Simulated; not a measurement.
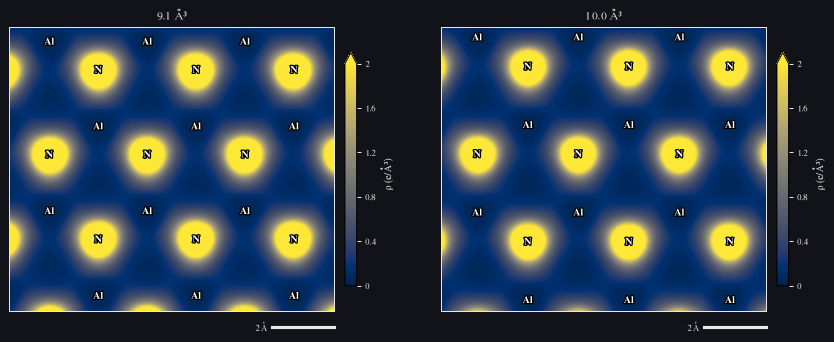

AlN. The valence electron density of cells scaled evenly to different volumes (given per atom above each panel), on the (001) plane of each (indices in the axes of the cell below), at one length scale and on one colour scale.

A structure from a database of computed crystals, not necessarily the ambient phase.

The calculation used an electronic-structure code, DFT PBEsol, scalar-relativistic, plane waves, PAW.

In a PAW calculation such maps are meaningful between the atoms, not at the nuclei.

The largest cell:

```yaml
crystal:
  lattice:
    - [3.25741, 0.00000, 0.00000]
    - [-1.62870, 2.82100, 0.00000]
    - [0.00000, 0.00000, 4.35645]
  atoms:
    - { symbol: Al, position: [0.33333, 0.66667, 0.75000] }
    - { symbol: Al, position: [0.66667, 0.33333, 0.25000] }
    - { symbol: N, position: [0.33333, 0.66667, 0.25000] }
    - { symbol: N, position: [0.66667, 0.33333, 0.75000] }
```

| volume (Å³/atom) | Al–N contact in the plane (Å) | ρ at its midpoint (e/Å³) | pressure (GPa) | gap on the mesh (eV) | 
| --- | --- | --- | --- | --- |
| 9.07 | 1.820 | 0.760 | 22.2 | 3.77 | 
| 9.30 | 1.836 | ? | ? | ? | 
| 10.01 | 1.881 | 0.688 | −2.1 | 2.99 | 

**What values belong in the row with question marks?**

Over the known rows ln ρ falls by 1.63 per Å of Al–N distance (the line through the two), which gives 0.740 e/Å³ at 1.836 Å; the calculation gives 0.741 e/Å³. For the pressure, a straight line in volume between the neighbouring rows gives 16.3 GPa; the calculation gives 15.0, lower because pressure rises ever faster on compression. For the gap on the mesh, a straight line in volume between the neighbouring rows gives 3.58 eV; the calculation gives 3.57.

Time and hardware: 3 timed runs behind this (PBEsol single point; inputs of 4 atoms) took 0.68 to 0.76 s of wall time each, on one thread of AMD EPYC 9R45 (Zen 5). Launch command: `dft run input.yaml --threads 1 --pin off --max-ram 2048MiB --backend cpu --events-out ev --progress --plain --runs-dir out`. The hosts were shared, so the times are rough. The program was a development build.
